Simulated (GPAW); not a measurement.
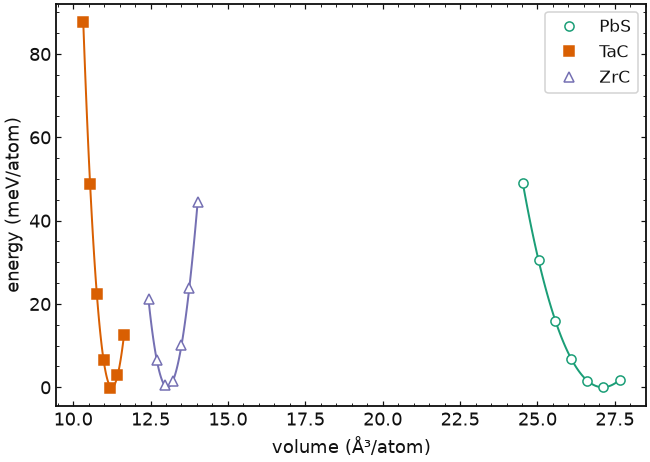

Energy against volume, with one curve for each compound, for PbS, TaC and ZrC (all in space group Fm-3m (No. 225)).

Settings that differ: PbS: wave cutoff 600 eV, k mesh 6×6×6; TaC: wave cutoff 800 eV, k mesh 8×8×8; ZrC: wave cutoff 800 eV, k mesh 8×8×8.

The fitted equilibrium volumes, smallest first, are TaC 11.251, ZrC 13.049, PbS 27.109 Å³/atom. The fitted bulk moduli, smallest first, are PbS 53.4, ZrC 217.6, TaC 314.1 GPa.

Computed with GPAW 26.7.0: PAW DFT in plane waves, on a grid or in atomic orbitals, no spin polarisation; energies at scaled volumes of the given cell, shape and fractions fixed, counted from the fit's minimum, third-order Birch-Murnaghan fit. Level: PBE.

- occupations: Fermi–Dirac
- smearing width: 0.05 eV
- potentials: JTH PAW 2.0

Note: outside data set cut short; spin-orbit coupling left out, heavy elements (PbS).

Cost: 3 timed runs behind this (PBE equation of state; inputs of 2 atoms) took 49 s to 2.1 min of wall time each, on one thread of various Arm Neoverse and Intel Xeon processors. The hosts were shared, so the times are rough.
